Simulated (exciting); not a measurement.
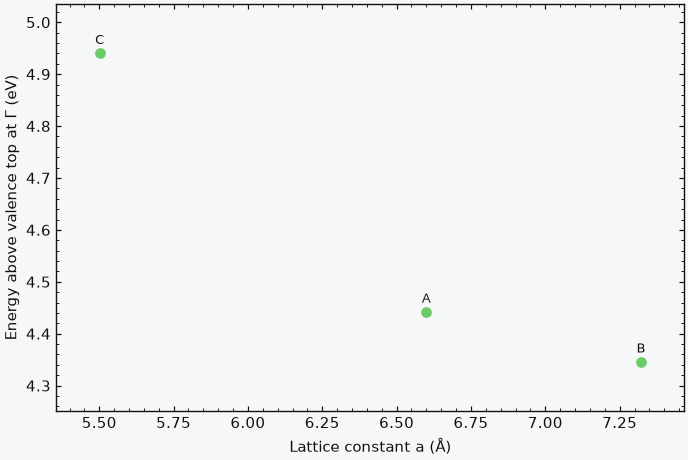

Lowest conduction level at Γ, counted from the valence-band top at Γ, for three rocksalt crystals against the lattice constant, each in its database cell. All by exciting with PBE, without spin-orbit coupling, no moments; potentials: all-electron LAPW+lo, shipped species files, valence relativity zora; all-electron LAPW+lo, shipped species files, valence relativity iora*.

### Which letter is which compound? They are LiBr, KBr and CsBr.

A is KBr; B is CsBr; C is LiBr.

### How does the value at Γ change from Li to Cs?

LiBr 4.94, KBr 4.44 and CsBr 4.35 eV: it falls at each step to the heavier element.

```csv
compound,a (Å),k mesh,Γ (eV)
LiBr,5.501,8×8×8,4.94
KBr,6.600,7×7×7,4.44
CsBr,7.322,6×6×6,4.35
```

LDA, GGA and most meta-GGA functionals understate gaps. Spin-orbit coupling is left out, which matters for Cs and Br. The usual form of CsBr is CsCl-type. The cells are as the databases list them, so they lie at different pressures for this functional.

Wall-clock times with 2 atoms in the input: PBE single point (2 runs), 1.7 to 11 min each; PBE band structure, 9.8 min. They ran on one thread of Arm Neoverse V2. Launch command: `OMP_NUM_THREADS=1 exciting_smp`. Each time covers all that its run computed. The hosts were shared with other jobs, which can slow a run.
